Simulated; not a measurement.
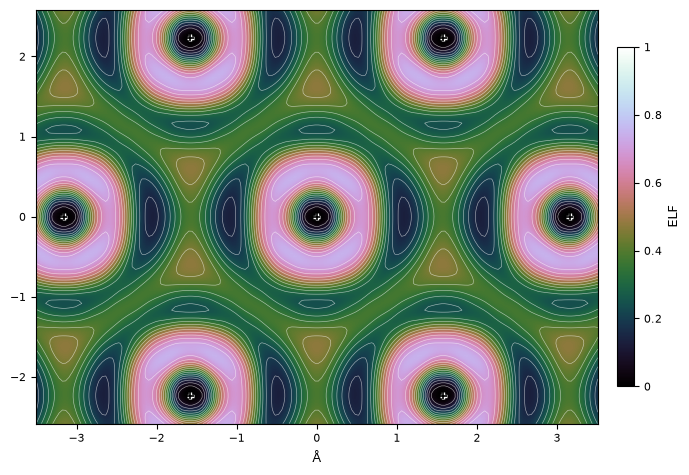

The electron localisation function on a plane through atoms (crosses mark nuclei in the plane).

All numbers below come from DFT PBE+D3(BJ), scalar-relativistic, plane waves, PAW.

Candidates:
A. W, a = 3.16 Å, b = 3.16 Å, c = 3.16 Å, α = 90.00°, β = 90.00°, γ = 90.00°. Space group Im-3m.
B. W6O (slab), a = 5.47 Å, b = 5.47 Å, c = 22.47 Å, α = 90.00°, β = 90.00°, γ = 109.47°. The program warned that a starting moment wasn't kept; spin-polarised, but the moments vanished.
C. HfS2, a = 6.80 Å, b = 6.80 Å, c = 7.21 Å, α = 105.36°, β = 105.36°, γ = 116.00°. Space group P-3m1; a cell that goes back to a database of computed crystals (as listed there, or changed since), not necessarily the ambient phase.

**Which system is this?**

Candidate A: W on the (101) plane of the conventional cell, which holds W. W–W (2.74 Å): the ELF is about 0.40 at the midpoint.

Time and hardware: 3 timed runs behind this needed 1.4 s to 6.2 min of wall time each, on 1 to 8 threads of AMD EPYC 9R45 (Zen 5) or Intel Xeon 6975P-C (Granite Rapids). The hosts were shared, and the program was a development build.
